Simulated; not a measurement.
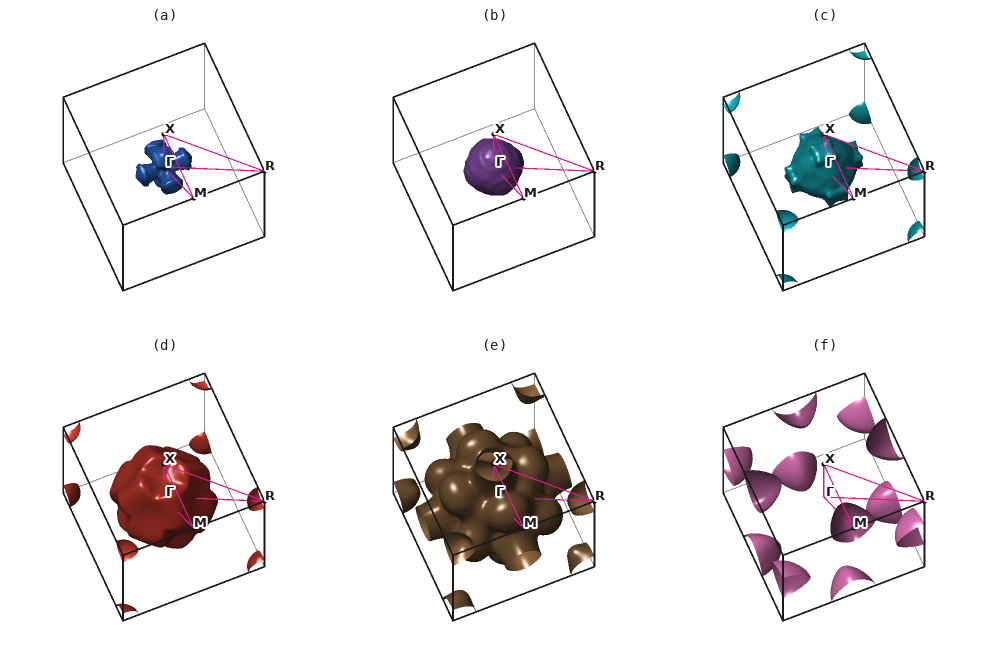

A computed Fermi surface in the first Brillouin zone. Each panel holds one band. The brighter face of a sheet looks towards empty states.

**Which lattice has this zone with these labels?**

Simple cubic.

**What do the sheets look like?**

Panel (a): one hole pocket centred at Γ (1.1 % of the zone).
Panel (b): one hole pocket centred at Γ (2.7 % of the zone).
Panel (c): one hole pocket centred at Γ (4.4 % of the zone) and one hole pocket centred at R (0.55 % of the zone).
Panel (d): one hole pocket centred at Γ (13 % of the zone) and one hole pocket centred at R (0.61 % of the zone).
Panel (e): one hole pocket centred at R (2.4 % of the zone) and a multiply connected open sheet, with filled and empty regions both running through the repeated zones in all directions (the band is filled at M and empty at Γ, R and X).
Panel (f): three electron pockets centred at M (each 2.1 % of the zone).
A pocket cut by a face of the zone is counted once with the part on the opposite face.
The shape of the surface of panel (a) changes its kind within 0.04 eV of this level, so small parts may appear, vanish, join or separate.

The surface was computed for HfIr₃ (space group Pm-3m, No. 221); other compounds with the same structure and electron count can look alike.

Level of theory: DFT PBE, scalar-relativistic, plane waves, PAW; levels and slopes on a dense k mesh at the converged density. No spin polarisation. Mesh 30×30×30, interpolated with the band slopes. The geometry was not relaxed (residual pressure 9 GPa).

Spin-orbit coupling is left out; with Hf and Ir it can split, shift or remove sheets. A band edge lies within 0.03 eV of the Fermi level, so pockets and density of states there aren't settled. Necks and pockets thinner than about two mesh steps aren't resolved, so separate pockets may in truth be joined.

Timing: the run behind this (4 atoms in its input) took 2.1 min on one thread of AMD EPYC 7R43 (Zen 3), with a peak memory of 1.2 GiB. Launch command: `dft run input.yaml --threads 1 --pin off --max-ram 3072MiB --backend cpu --events-out ev --progress --plain --runs-dir out`. The host was shared with other jobs. The program was a development build.
